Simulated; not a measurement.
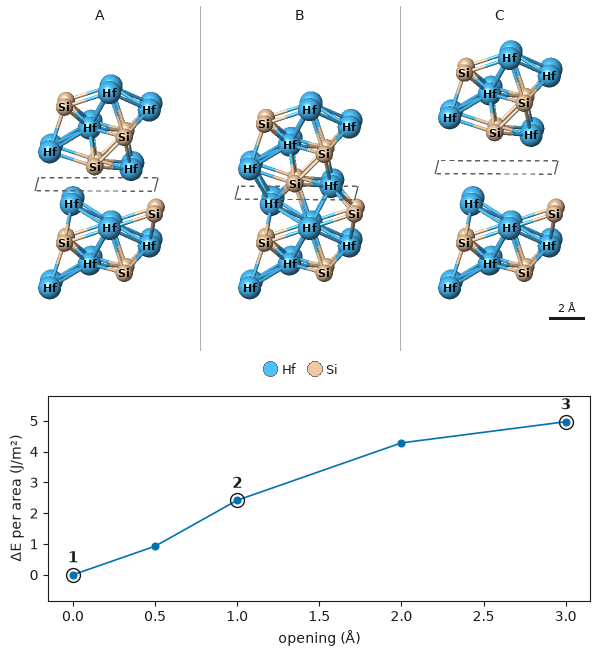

Solid Hf$_{3}$Si$_{2}$ (P4/mbm): the crystal is pulled apart rigidly along the normal of the (1 0 0) plane of the conventional cell, at a cut between a plane of Hf below and one of Hf above, 1.06 Å apart. One cut stands in each cell, which starts 14.0 Å high; nothing is relaxed, and the dashed outline marks the cut. The frames are shuffled; the numbered points of the plot belong to them. The picture is a ball-and-stick view of the layers on both sides of the cut, seen from the side, nearly along the cut plane.

Level of theory: DFT PBEsol, scalar-relativistic, plane waves, PAW. Set-up: plane-wave cutoff 420 eV; k-point mesh 6 × 11 × 3; occupations gaussian; smearing width 0.15 eV; no spin polarisation. Energies (free energies at the smearing named) are counted from the relaxed crystal.

> Which frame belongs to which numbered point?

Point 1 is frame B (the opening 0.00 Å, 0.000 J/m²); 2 is frame A (the opening 1.00 Å, 2.418 J/m²); 3 is frame C (the opening 3.00 Å, 4.967 J/m²). At the widest opening, 3.00 Å, the energy has risen by 4.967 J/m², and it is still rising, so the work of separation is somewhat larger. The steepest rise lies between 0.50 Å and 1.00 Å, with a mean traction of about 30 GPa.

Time and hardware: 5 of the runs behind this (PBEsol single point; inputs of 20 atoms) took 1.7 to 3.4 min of wall time each (median 2.3 min), on 2 threads of Intel Xeon 6975P-C (Granite Rapids). Launch command: `dft run input.yaml --threads 2 --pin off --max-ram 5120MiB --backend cpu --events-out ev --progress --plain --runs-dir out`. The hosts were shared, and the program was a development build.
